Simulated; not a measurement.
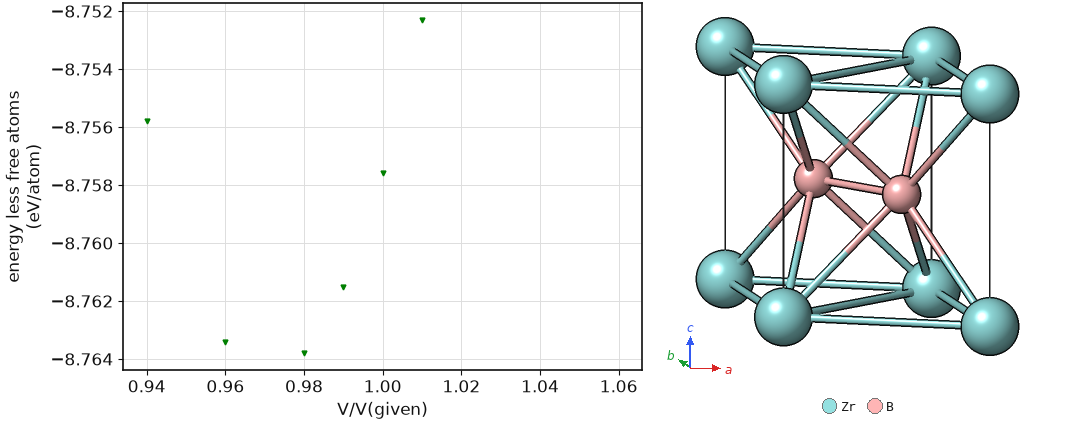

The plot gives the computed energy less free atoms against V/V(given) for ZrB₂, space group P6/mmm (No. 191). The conventional cell is drawn beside the plot.

Cell as given: a = 3.165 Å, b = 3.165 Å, c = 3.520 Å, α = 90.00°, β = 90.00°, γ = 120.00°; 3 atoms.

Method: periodic Kohn-Sham DFT of a crystal at fixed atoms, scaled to the stated factor times the given cell, energy less spherical unpolarised free atoms. Level: LDA.

- method: all-electron LAPW
- relativity: scalar
- k mesh: 12×12×9
- occupations: Fermi–Dirac
- smearing width: 0.05 eV
- basis error target: 1 (meV/atom)
- nucleus: Gaussian

V(given) is 10.18 Å³/atom.

The points at V/V(given) 1.02, 1.04 and 1.06 are left out of the plot. What values does the calculation give there?

```csv
V/V(given),energy less free atoms (eV/atom)
1.02,-8.7455
1.04,-8.7280
1.06,-8.7057
```

Keep in mind: shape and atomic fractions are frozen while scaling, which makes layered, chain and framework solids too stiff.

Time and hardware: 9 timed runs behind this (inputs of 3 atoms) took 31 to 51 s of wall time each (median 32 s), on one thread of Arm Neoverse N1. Launch command: `dft run input.yaml --threads 1 --pin off --max-ram 6144MiB --backend cpu --events-out ev --progress --plain --runs-dir out`. The hosts were shared, and the program was a development build.
